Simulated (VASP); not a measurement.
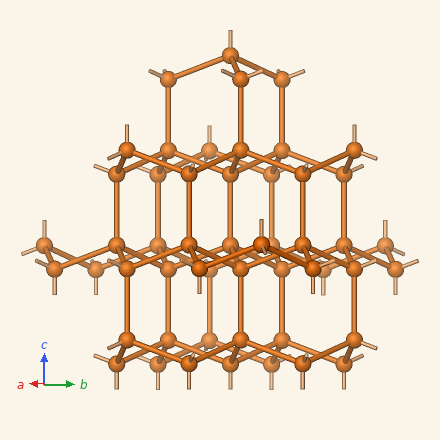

The picture shows a finite piece of the underlying net of a crystal structure, nodes on the atoms' positions. Nodes are coloured by topological kind. Edges to nodes outside the piece are drawn as stubs.

> Classify the net: periodicity, connectivity, name.

A uninodal 4-connected, three-periodic net. It is the lon net, known from lonsdaleite, wurtzite and tridymite.

> Give point symbol and coordination sequence.

6^6, sequence 4, 12, 25, 44.

Origin of the net. System GaP (space group P6_3mc, No. 186); source of the atomic positions: the end point of a relaxation with VASP 6.6.1, VASP Kohn-Sham DFT of a periodic cell, LAK, VASP PAW PBE potentials, recommended. Bonds are taken as Ga–P below 2.7 Å. Simplification: prune 0- and 1-connected atoms, fold 2-connected ones into links. Ga and P are 4-connected nodes.

Timing: the LAK cell relaxation behind this (4 atoms in its input) took 13 min of wall time on one MPI rank of Intel Xeon Platinum 8488C (Sapphire Rapids). Launch command: `mpirun -np 1 vasp_std > vasp.out`. The host was shared with other jobs.
